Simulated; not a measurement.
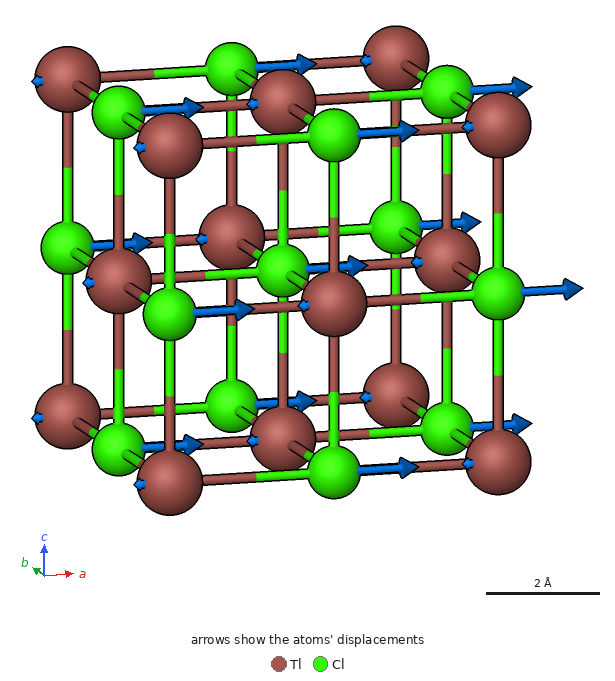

The lowest optical mode of crystalline TlCl relaxed at 1 GPa, space group Fm-3m (No. 225), at the zone centre. Displacements are drawn as blue arrows; their common scale and sign are arbitrary. A ball-and-stick model of the conventional cell (4 times the calculation's cell), seen slightly off an axis. Lengths and directions refer to the drawn axes.

Theory: DFT LDA, scalar-relativistic, plane waves, PAW.

Input file:
```yaml
crystal:
  lattice:
    - [0.0, 3.0657902983, 3.0657902983]
    - [3.0657902983, 0.0, 3.0657902983]
    - [3.0657902983, 3.0657902983, 0.0]
  atoms:
    - { symbol: Tl, position: [0.0, 0.0, 0.0] }
    - { symbol: Cl, position: [0.5, 0.5, 0.5] }
basis:
  ecutwfc: 420
kpoints:
  mp_grid: { grid: [8, 8, 8] }
hamiltonian:
  xc: lda
scf:
  occupations: { method: fixed }
output:
  eigenvalues: true
phonons:
  method: dfpt
  dielectric: true
  rigid_motions: translations
  eigenvectors: true
```

Frequencies are those without the non-analytic (LO–TO) term.

Is the structure stable against all modes at this point?

Answer. Yes: this softest mode has a real frequency, and so have all others here. That speaks for this wave vector alone: the rest of the zone isn't judged here. This is the T₁u mode (triply degenerate; one member of the set is drawn) at 12.3 meV, the only optical level, infrared-active by symmetry. The Cl sublattice moves against the Tl sublattice, along a; it stretches short Cl–Tl bonds (3.07 Å); the kinetic energy is shared as Cl 85 %, Tl 15 %. Its infrared intensity is 8.8 (D/Å)²/amu for the set. The value is the transverse one; the longitudinal partner lies at 173 cm⁻¹.

The LDA phonon run behind this took 52 s on one thread (processor not recorded). The program was a development build.
